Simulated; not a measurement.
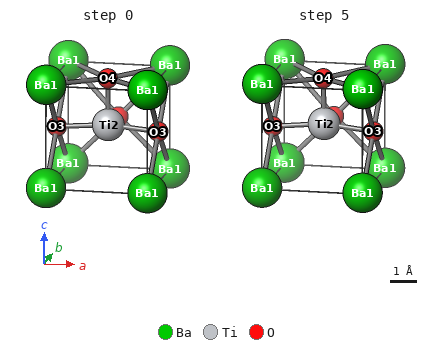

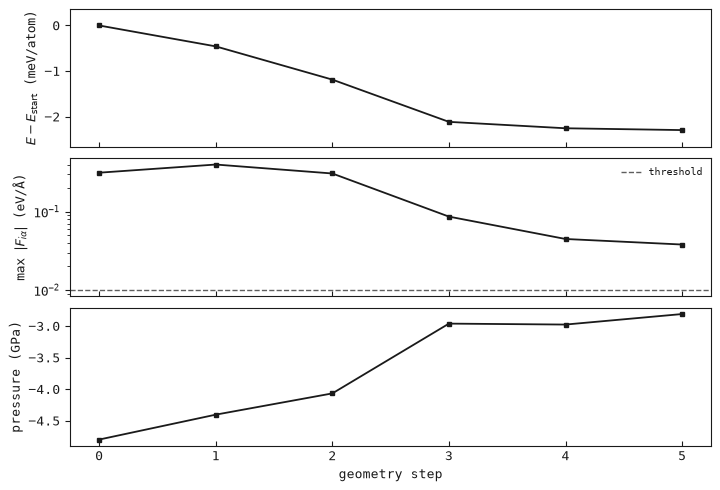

First and last geometry of a relaxation of crystalline BaTiO$_{3}$ (set up in Amm2), with the history of the run. Style: ball-and-stick. Shown: the cell of the calculation, slightly off an axis.

Case: volume × 1.03, shape and atoms relaxed.

Computed with an electronic-structure code, DFT r2SCAN, scalar-relativistic, plane waves, PAW.

Input
```yaml
crystal:
  lattice:
    - [4.0025757065, 0.0, 0.0]
    - [0.0, 2.8862788715, 2.9026097063]
    - [0.0, -2.8862788715, 2.9026097063]
  atoms:
    - { symbol: Ba, position: [0.0, 0.008264918, 0.008264918] }
    - { symbol: Ti, position: [0.5, 0.5238207081, 0.5238207081] }
    - { symbol: O, position: [0.0, 0.4901968677, 0.4901968677] }
    - { symbol: O, position: [0.5, 0.493930145, 0.9800073612] }
    - { symbol: O, position: [0.5, 0.9800073612, 0.493930145] }
basis:
  ecutwfc: 500
kpoints:
  mp_grid: { grid: [8, 8, 8] }
hamiltonian:
  xc: r2scan
scf:
  occupations: { method: gaussian, width: 0.02 }
output:
  forces: true
  stress: true
  eigenvalues: true
  write_density: true
  write_potential: true
  elf: true
  volumetric_format: npy
relax:
  adjacent_minimum: "off"
  f_tol: 0.01
  max_steps: 30
  cell: { stress_tol: 0.1, fix: [volume] }
```

Command:
```bash
dft run input.yaml --threads 1 --pin off --max-ram 2560MiB --backend cpu --events-out ev --progress --plain --runs-dir out
```

**What do the curves and the structures tell?**

The run was cut off at its time limit before it had confirmed the relaxation, so the last structure need not be the relaxed one. After 5 geometry steps the energy has fallen by 2.3 meV per atom. Largest force component: 0.32 eV/Å at the start, 0.038 eV/Å at the end. Pressure: −4.80 GPa at the start and −2.81 GPa at the end. The largest move relative to the cell is that of Ti2, 0.030 Å along [0 1 1]. By element the largest moves are Ti 0.030 Å, O 0.023 Å, Ba 0.016 Å. The drawn cell changes at constant volume: a 4.003 → 3.966 Å (−0.9 %), b = c 4.093 → 4.112 Å (+0.5 %), α 89.7° → 89.5°. Near-neighbour distances that change, for instance: Ti2–O4 2.230 → 2.286 Å, Ba1–O3 3.008 → 3.056 Å, Ti2–O4 (another image) 1.871 → 1.837 Å, Ba1–O4 2.823 → 2.809 Å. Among the angles between lasting bonds that change: Ti2–O3–Ti2 168.9° → 166.2°, O3–Ti2–O3 168.9° → 166.2°. The space group stays Amm2 (No. 38). Cost: 4.1 min on 1 thread of Intel(R) Xeon(R) Platinum 8259CL CPU @ 2.50GHz (Skylake/Cascade Lake), with other jobs on the host, peak memory 0.65 GiB.
